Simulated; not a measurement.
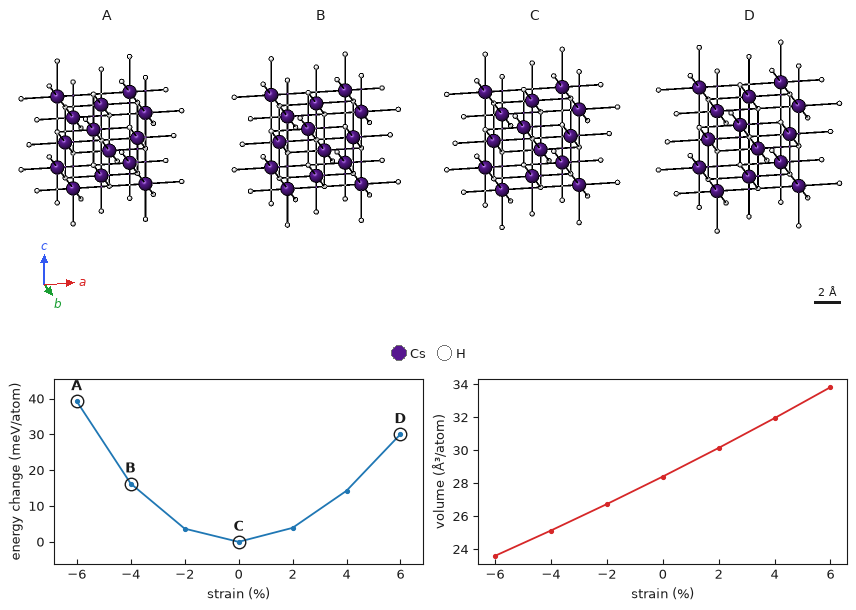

Members of a series of calculations on a crystal of CsH (set up in Fm-3m), marked on the first curve. Style: ball-and-stick. Shown: the conventional cell (2 times the calculation's cell), from a free direction. Lengths and directions refer to the drawn axes.

The calculation used DFT LDA, scalar-relativistic, plane waves, PAW. Set-up: plane-wave cutoff 420 eV; k-point mesh 6 × 6 × 6; occupations gaussian; smearing width 0.02 eV; no spin polarisation.

Q: Describe the series.

A: Equal strain along all axes, cell held, atoms relaxed. A (strain −6.0 %): energy change 39.3 meV/atom, volume 23.59 Å³ per atom. B (strain −4.0 %): energy change 16.3 meV/atom, volume 25.13 Å³ per atom. C (strain 0.0 %): energy change 0.0 meV/atom, volume 28.40 Å³ per atom. D (strain 6.0 %): energy change 30.1 meV/atom, volume 33.83 Å³ per atom. The rest compares A with D. The volume changes by +43.4 %, with a = b = c 5.736 → 6.468 Å (+12.8 %). Among the bonded contacts that change: Cs–H 2.868 → 3.234 Å.

Cost: 7 of the runs behind this (LDA single point; inputs of 4 atoms) took 3.2 to 5.3 s of wall time each (median 3.4 s), on one thread of Arm Neoverse V1 or Arm Neoverse V2. The hosts were shared, so the times are rough. The program was a development build.
